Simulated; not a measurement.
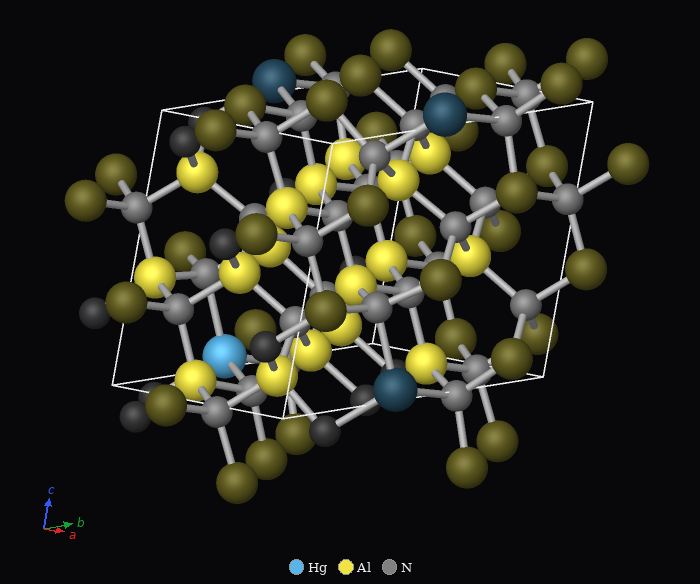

We look at a ball-and-stick model of the crystal from a general direction. The simulation cell is drawn as a box. Bonded neighbours in the next cells are drawn too, in fainter colours. Cell: a = 7.343 Å, b = 7.343 Å, c = 7.343 Å, α = 79.00°, β = 79.00°, γ = 79.00°.

The solid is Al₁₇HgN₁₈. It takes space group R3m (No. 160) on a rhombohedral (trigonal R) lattice. Cell content 17 Al, 1 Hg, 18 N; Z = 1. The neighbours of Hg are four N in a tetrahedral arrangement at about 2.2 Å. Each Al atom is coordinated by four N in a distorted tetrahedral arrangement at about 1.8 to 1.9 Å. The sticks give these coordination numbers: N 4. The bonds build a three-dimensional framework.

The starting point was a structure listed in the Materials Project, repeated into a supercell with a point defect put in. The atoms were relaxed in a fixed cell with the program, DFT PBEsol, scalar-relativistic, plane waves, PAW.

Run time: the PBEsol relaxation behind this (36 atoms in its input) took 77 s of wall time on 8 threads of Arm Neoverse N1, with a peak memory of 1.2 GiB. The host was shared with other jobs. The program was a development build.
